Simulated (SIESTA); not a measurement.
# Energy of TiSi2 along an even scaling of the cell

System: TiSi2 (Immm, 3 atoms in the cell).
Method: Kohn-Sham DFT of a periodic cell, PBEsol, PseudoDojo 0.4 standard, converted to PSML, no spin polarisation (SIESTA 5.4.2).

The 7 runs differ only in the geometry, by an even scaling of the cell at fixed fractional positions. The structure derives from a Materials Project entry.

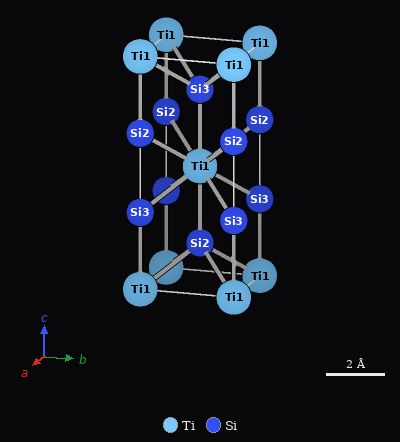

Figure 1. The structure of run 4 (ball-and-stick view of the cell 2 times as large as that of the calculation, set on its symmetry axes, seen slightly off an axis; atoms are numbered from 1 in the order of the input). An atom can appear more than once, as a periodic image.

**Input of run 4**
```
SystemName                      TiSi2
SystemLabel                     TiSi2
NumberOfSpecies                 2
NumberOfAtoms                   3
%block ChemicalSpeciesLabel
  1  22 Ti
  2  14 Si
%endblock ChemicalSpeciesLabel

LatticeConstant                 1.0 Ang
%block LatticeVectors
    -1.4728720000     1.7121300000     4.2120830000
     1.4728720000    -1.7121300000     4.2120830000
     1.4728720000     1.7121300000    -4.2120830000
%endblock LatticeVectors
AtomicCoordinatesFormat         Fractional
%block AtomicCoordinatesAndAtomicSpecies
     0.0000000000     0.0000000000     0.0000000000  1  Ti
     0.6700780000     0.6700780000     0.0000000000  2  Si
     0.3299220000     0.3299220000     0.0000000000  2  Si
%endblock AtomicCoordinatesAndAtomicSpecies

%block kgrid.MonkhorstPack
   12   0   0  0.0
    0  12   0  0.0
    0   0  12  0.0
%endblock kgrid.MonkhorstPack
XC.Functional                   GGA
XC.Authors                      PBEsol
PAO.BasisSize                   DZP
PAO.EnergyShift                 0.003 Ry
Mesh.Cutoff                     800 Ry
OccupationFunction              FD
ElectronicTemperature           0.05 eV
MaxSCFIterations                120
SCF.MustConverge                false
SCF.Mixer.Method                Pulay
SCF.Mixer.Weight                0.25
SCF.Mixer.History               8
SCF.DM.Tolerance                5.0e-05
SCF.H.Tolerance                 1.0e-03 eV
WriteForces                     true
Charge.Mulliken                 end
%block PAO.Basis
  Ti 5
  n=3 0 2
    3.151 0.000
  n=4 0 2
    8.703 0.000
  n=3 1 2
    3.568 0.000
  n=4 1 1
    8.703
  n=3 2 2
    6.267 0.000
%endblock PAO.Basis
```

Command:
```bash
siesta < TiSi2.fdf > TiSi2.out 2>&1
```

Run 5 differs from it as follows:
```diff
-    -1.4728720000     1.7121300000     4.2120830000
-     1.4728720000    -1.7121300000     4.2120830000
-     1.4728720000     1.7121300000    -4.2120830000
+    -1.4826264035     1.7234689397     4.2399784024
+     1.4826264035    -1.7234689397     4.2399784024
+     1.4826264035     1.7234689397    -4.2399784024
```

**Results, with one run withheld**

```tsv
run	volume per atom (Å³)	free energy per atom, from the lowest run given (meV)	pressure (GPa)
1	13.313	11.00	6.60
2	13.596	2.54	3.06
3	13.879	0.00	−0.11
4	14.162	2.77	−2.95
5	14.446	?	?
6	14.729	22.05	−7.79
7	15.012	37.69	−9.84
```

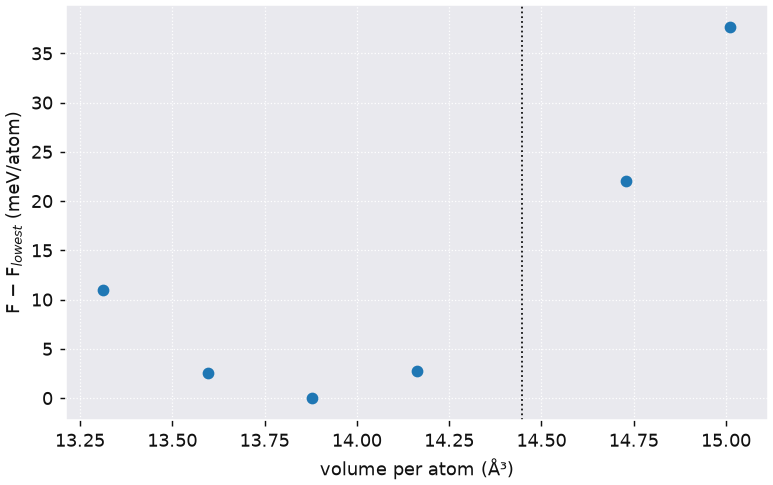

Figure 2. Free energy per atom of the runs given; the dotted line marks run 5.

Estimate the energy of run 5 from the others.

A cubic polynomial in V^(−2/3) (the Birch–Murnaghan form), fitted to the 6 runs given, misses them by at most 0.02 meV per atom. With x = V^(−2/3) − 0.17139 Å⁻², it reads F = 1.6319 − 1763.2 x + 4.7573e+05 x² + 3.9681e+05 x³ (meV per atom). At run 5 it gives 10.28 meV per atom, and the run itself gives 10.27. The slope of the fit gives a pressure −dF/dV of −5.51 GPa there, and the run prints −5.49 GPa. The fit has its minimum at 13.869 Å³ per atom, where V d²F/dV² gives 147 GPa. Cell shape and fractional positions are held, so this is the stiffness under even scaling; the relaxed bulk modulus wasn't computed.

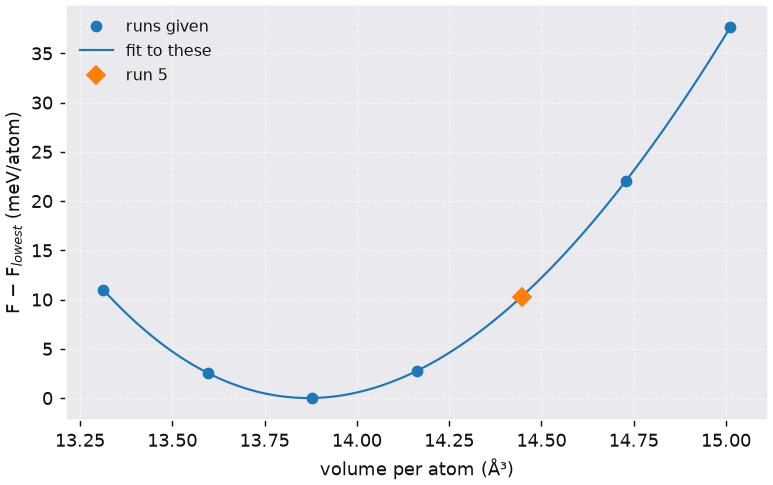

Figure 3. The fit and the withheld run.

**Some lines of the output (run 5)**
```
[...]
outcell: Cell volume (Ang**3)        :     43.3370
stepf: Fermi-Dirac step function
siesta: Etot    =     -1844.377274
siesta: FreeEng =     -1844.387973
        iscf     Eharris(eV)        E_KS(eV)     FreeEng(eV)     dDmax    Ef(eV) dHmax(eV)
siesta: E_KS(eV) =            -1844.9906
siesta: E_KS - E_eggbox =     -1844.9906
siesta: Etot    =     -1844.990591
siesta: FreeEng =     -1845.001961
siesta:         Fermi =      -6.821990
siesta: Cell volume =         43.336998 Ang**3
    Orbital volume contribution        =           3.775070 eV
```

Notes: Points of doubt noted for this run: mulliken charges of long orbitals. With a small basis of atomic orbitals these values can differ much from converged plane-wave results.

Run times: 6 of the runs behind this (PBEsol single point; inputs of 3 atoms) took 3.8 to 4.9 min of wall time each (median 4.2 min), on one thread of Arm Neoverse V1. The hosts were shared with other jobs.
